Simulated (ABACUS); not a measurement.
# Electronic-structure run of Pd (part 2 of 2)

The same run, continued: Pd (Fm-3m, 1 atom in the cell); Kohn-Sham DFT of a periodic cell, TASK, SG15 ONCV 1.2 PBE, no spin polarisation (ABACUS 3.10.1); cutoff 1292.54 eV, 8×8×8 k-mesh, fermi-dirac of 0.05 eV. The structure derives from an entry of the Crystallography Open Database.

Geometry of the input (Å; fractional positions):
```
0.0000  1.9465  1.9465
1.9465  0.0000  1.9465
1.9465  1.9465  0.0000
Pd 0.0000  0.0000  0.0000
```

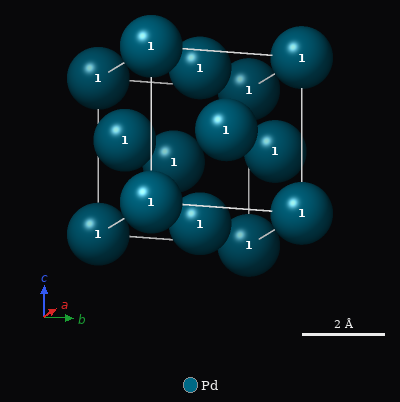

Figure 1. The input geometry (spheres-only view of the cell 4 times as large as that of the calculation, set on its symmetry axes, seen at an oblique angle; atoms are numbered from 1 in the order of the input).

**What the program printed, continued**
```
 PW ALGORITHM --------------- ION=   1  ELEC=   3--------------------------------

 Density error is 0.00122730598613
                          Error Threshold = 0.000198547169985
----------------------------------------------------------
     Energy           Rydberg                 eV
----------------------------------------------------------
 E_KohnSham     -251.1934135990      -3417.6617250174
 E_Harris       -250.6224606402      -3409.8935114873
 E_Fermi        1.7552653025         23.8816096156
----------------------------------------------------------

 PW ALGORITHM --------------- ION=   1  ELEC=   4--------------------------------

 Density error is 0.000393716843234
                          Error Threshold = 6.81836658963e-06
----------------------------------------------------------
     Energy           Rydberg                 eV
----------------------------------------------------------
 E_KohnSham     -251.1806081680      -3417.4874981895
 E_Harris       -251.4310201365      -3420.8945278086
 E_Fermi        1.7540270944         23.8647629300
----------------------------------------------------------

 PW ALGORITHM --------------- ION=   1  ELEC=   5--------------------------------

 Density error is 5.40857122611e-06
                          Error Threshold = 2.18731579574e-06
----------------------------------------------------------
     Energy           Rydberg                 eV
----------------------------------------------------------
 E_KohnSham     -251.1845753535      -3417.5414745174
 E_Harris       -251.1532648425      -3417.1154731612
 E_Fermi        1.7487358094         23.7927713050
----------------------------------------------------------

 PW ALGORITHM --------------- ION=   1  ELEC=   6--------------------------------

 Density error is 2.11926484517e-06
                          Error Threshold = 3.00476179228e-08
----------------------------------------------------------
     Energy           Rydberg                 eV
----------------------------------------------------------
 E_KohnSham     -251.1842413724      -3417.5369304721
 E_Harris       -251.1677943768      -3417.3131576169
 E_Fermi        1.7485310375         23.7899852392
----------------------------------------------------------

 PW ALGORITHM --------------- ION=   1  ELEC=   7--------------------------------

 Density error is 4.77623139527e-08
                          Error Threshold = 1.17736935843e-08
----------------------------------------------------------
     Energy           Rydberg                 eV
----------------------------------------------------------
 E_KohnSham     -251.1843038814      -3417.5377809506
 E_Harris       -251.1816981663      -3417.5023283773
 E_Fermi        1.7489079218         23.7951130131
----------------------------------------------------------

 PW ALGORITHM --------------- ION=   1  ELEC=   8--------------------------------

 Density error is 1.7363757837e-09
                          Error Threshold = 2.65346188626e-10
----------------------------------------------------------
     Energy           Rydberg                 eV
----------------------------------------------------------
 E_KohnSham     -251.1842669781      -3417.5372788551
 E_KS(sigma->0) -251.1836468709      -3417.5288418638
 E_Harris       -251.1846773352      -3417.5428620505
 E_band         -8.8041722746        -119.7869091076
 E_one_elec     -74.7487041565       -1017.0082946441
 E_Hartree      48.0152664003        653.2812140319
 E_xc           -22.5255545787       -306.4758928809
 E_Ewald        -201.9240344288      -2747.3174313795
 E_entropy(-TS) -0.0012402144        -0.0168739826
 E_descf        0.0000000000         0.0000000000
 E_exx          0.0000000000         0.0000000000
 E_Fermi        1.7489692049         23.7959468127
----------------------------------------------------------

 charge density convergence is achieved
 final etot is -3417.5372789 eV
 EFERMI = 23.795946813 eV

 STATE ENERGY(eV) AND OCCUPATIONS    NSPIN == 1
 1/8 kpoint (Cartesian) = 0.0000 0.0000 0.0000 (1471 pws)
       1       -68.7801     0.00390625
       2       -31.0073     0.00390625
       3       -31.0073     0.00390625
       4       -31.0073     0.00390625
       5        14.6961     0.00390625
       6        20.3162     0.00390625
       7        20.3162     0.00390625
       8        20.3162     0.00390625
       9        22.1812     0.00390625
      10        22.1812     0.00390625
      11        44.3044        0.00000
      12        49.9258        0.00000
      13        49.9258        0.00000
      14        49.9258        0.00000
      15        56.0990        0.00000
      16        60.4616        0.00000
      17        60.4616        0.00000
      18        60.4616        0.00000
      19        65.7575        0.00000

 2/8 kpoint (Cartesian) = 0.032109 0.032109 0.032109 (1528 pws)
       1       -68.7675      0.0312500
       2       -31.1001      0.0312500
       3       -31.0199      0.0312500
       4       -31.0199      0.0312500
       5        15.3808      0.0312500
       6        20.1076      0.0312500
       7        20.5225      0.0312500
       8        20.5225      0.0312500
       9        22.0986      0.0312500
      10        22.0986      0.0312500
      11        44.8291        0.00000
      12        46.6340        0.00000
      13        50.6759        0.00000
      14        50.6759        0.00000
      15        56.2894        0.00000
      16        58.7043        0.00000
      17        58.7043        0.00000
      18        61.1395        0.00000
      19        65.2065        0.00000

 3/8 kpoint (Cartesian) = 0.064218 0.064218 0.064218 (1546 pws)
       1       -68.7368      0.0312500
       2       -31.3213      0.0312500
       3       -31.0503      0.0312500
       4       -31.0503      0.0312500
       5        16.8558      0.0312500
       6        20.2288      0.0312500
       7        20.6361      0.0312500
       8        20.6361      0.0312500
       9        22.3830      0.0312500
      10        22.3830      0.0312500
      11        40.9014        0.00000
      12        45.5485        0.00000
      13        51.9753        0.00000
      14        51.9753        0.00000
      15        54.6032        0.00000
      16        55.4447        0.00000
      17        55.4447        0.00000
      18        65.5505        0.00000
      19        65.5505        0.00000

 4/8 kpoint (Cartesian) = 0.096327 0.096327 0.096327 (1555 pws)
       1       -68.7060      0.0312500
       2       -31.5386      0.0312500
       3       -31.0806      0.0312500
       4       -31.0806      0.0312500
       5        17.2941      0.0312500
       6        20.3444      0.0312500
       7        20.3444      0.0312500
       8        22.5982      0.0312500
       9        23.2334      0.0312496
      10        23.2334      0.0312496
      11        35.3380        0.00000
      12        44.1701        0.00000
      13        50.2848        0.00000
      14        50.2848        0.00000
      15        55.8188        0.00000
      16        55.8188        0.00000
      17        57.5230        0.00000
      18        66.9127        0.00000
      19        66.9127        0.00000

 5/8 kpoint (Cartesian) = 0.12844 0.12844 0.12844 (1538 pws)
       1       -68.6932      0.0156250
       2       -31.6275      0.0156250
       3       -31.0931      0.0156250
       4       -31.0931      0.0156250
       5        17.2164      0.0156250
       6        20.1874      0.0156250
       7        20.1874      0.0156250
       8        23.6787      0.0142594
       9        23.6787      0.0142594
      10        25.0215    3.53965e-13
      11        31.9537    2.17214e-73
      12        43.4916        0.00000
      13        49.0847        0.00000
      14        49.0847        0.00000
      15        56.5691        0.00000
      16        56.5691        0.00000
      17        60.0627        0.00000
      18        67.9863        0.00000
      19        67.9863        0.00000

 6/8 kpoint (Cartesian) = 0.0000 0.0000 0.064218 (1531 pws)
       1       -68.7633      0.0234375
       2       -31.0972      0.0234375
       3       -31.0409      0.0234375
       4       -31.0409      0.0234375
       5        15.6096      0.0234375
       6        19.8368      0.0234375
       7        20.7282      0.0234375
       8        20.7282      0.0234375
       9        21.7000      0.0234375
      10        22.3742      0.0234375
      11        45.2650        0.00000
      12        47.7066        0.00000
      13        49.1244        0.00000
      14        49.1244        0.00000
      15        58.0449        0.00000
      16        58.0449        0.00000
      17        59.0591        0.00000
      18        61.2451        0.00000
      19        61.3325        0.00000

[... levels at 2 further k points ...]

------------------------------------------------------------------------------------------
 TOTAL-FORCE (eV/Angstrom)
------------------------------------------------------------------------------------------
                       Pd1         0.0000000000         0.0000000000         0.0000000000
------------------------------------------------------------------------------------------

----------------------------------------------------------------
 TOTAL-STRESS (KBAR)
----------------------------------------------------------------
      5051.0960507181         0.0000000000        -0.0000000000
         0.0000000000      5051.0960507181        -0.0000000000
         0.0000000000        -0.0000000000      5051.0960507181
----------------------------------------------------------------
 TOTAL-PRESSURE: 5051.096051 KBAR

 --------------------------------------------
 !FINAL_ETOT_IS -3417.5372788551317171 eV
 --------------------------------------------
```

**Standard output**
```
ABACUS v3.10.1,Local thread limit: 96

               Atomic-orbital Based Ab-initio Computation at UStc

 dft_functional readin is: MGGA_X_TASK+LDA_C_PW
 dft_functional in pseudopot file is: PBE
 Please make sure this is what you need

%%%%%%%%%%%%%%%%%%%%%%%%%%%%%%%%%%%%%%%%%%%%%%%%%%%%%%%%%%%%%%%%%%%%%%%%%%%%%%%%%%%%%%%%%%%%%%%%%%%%%%%%%
 Warning: the number of valence electrons in pseudopotential > 10 for Pd: [Kr] 4d10
 Pseudopotentials with additional electrons can yield (more) accurate outcomes, but may be less efficient.
 If you're confident that your chosen pseudopotential is appropriate, you can safely ignore this warning.
%%%%%%%%%%%%%%%%%%%%%%%%%%%%%%%%%%%%%%%%%%%%%%%%%%%%%%%%%%%%%%%%%%%%%%%%%%%%%%%%%%%%%%%%%%%%%%%%%%%%%%%%%

 UNIFORM GRID DIM        : 36 * 36 * 36
 UNIFORM GRID DIM(BIG)   : 36 * 36 * 36
func,idMGGA_X_TASK 707
func,idLDA_C_PW 12
 ---------------------------------------------------------
 Self-consistent calculations for electrons
 ---------------------------------------------------------
 SPIN    KPOINTS         PROCESSORS  THREADS
 1       29              4           4
 ---------------------------------------------------------
 Use plane wave basis
 ---------------------------------------------------------
 ELEMENT NATOM       XC
 Pd      1
 ---------------------------------------------------------
 Initial plane wave basis and FFT box
 ---------------------------------------------------------
 -------------------------------------------
 SELF-CONSISTENT :
 -------------------------------------------
 START CHARGE      : atomic
 ITER       ETOT/eV          EDIFF/eV         DRHO         DKIN
 DA1     -3.41196422e+03   0.00000000e+00   7.2492e-02   5.4028e-01
 DA2     -3.41535844e+03  -3.39422401e+00   3.5738e-02   2.7127e-01
 DA3     -3.41766173e+03  -2.30328366e+00   1.2273e-03   1.7907e-02
 DA4     -3.41748750e+03   1.74226828e-01   3.9372e-04   1.3115e-02
 DA5     -3.41754147e+03  -5.39763279e-02   5.4086e-06   2.4788e-03
 DA6     -3.41753693e+03   4.54404535e-03   2.1193e-06   7.8141e-04
 DA7     -3.41753778e+03  -8.50478494e-04   4.7762e-08   1.0304e-04
 DA8     -3.41753728e+03   5.02095456e-04   1.7364e-09   3.6524e-05
----------------------------------------------------------------
 TOTAL-STRESS (KBAR)
----------------------------------------------------------------
      5051.0960507181         0.0000000000        -0.0000000000
         0.0000000000      5051.0960507181        -0.0000000000
         0.0000000000        -0.0000000000      5051.0960507181
----------------------------------------------------------------
 TOTAL-PRESSURE: 5051.096051 KBAR
```
